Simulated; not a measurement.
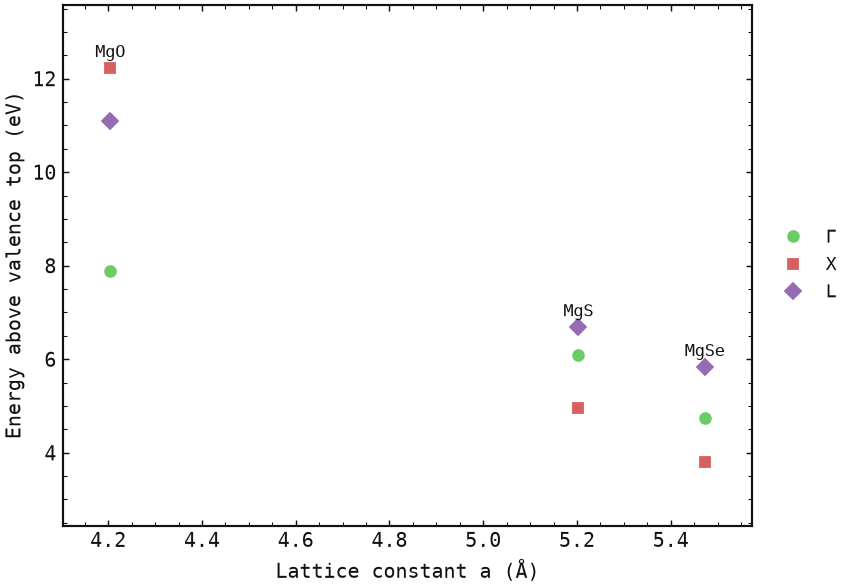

Lowest conduction level at each named k point, counted from the valence-band top at Γ, for three rocksalt crystals against the lattice constant, each in a cell relaxed with r2SCAN. All by the program with r2SCAN0, without spin-orbit coupling, no moments; potentials: built-in PAW set.

### How does the value at Γ change from O to Se?

MgO 7.88, MgS 6.09 and MgSe 4.75 eV: it falls at each step to the heavier element.

### With the valence top at Γ, which of these have their lowest conduction level there too?

MgO (direct among these points); MgS has it at X and MgSe has it at X.

```
compound  a (Å)  k mesh  Γ (eV)  X (eV)  L (eV)
     MgO  4.204   8×8×8    7.88   12.23   11.10
     MgS  5.203   6×6×6    6.09    4.96    6.69
    MgSe  5.473   6×6×6    4.75    3.79    5.84
```

The k mesh is thin for exact exchange. The PAW data sets were made with another functional. MgSe: spin-orbit coupling is left out, which matters for Se.

Time and hardware: 3 timed runs behind this (r2SCAN0 single point; inputs of 2 atoms) needed 13 s to 1.8 min of wall time each, on 2 to 4 threads of various AMD EPYC and Arm Neoverse processors, plus one NVIDIA H100 GPU for one of the runs. The hosts were shared, so the times are rough. The program was a development build.
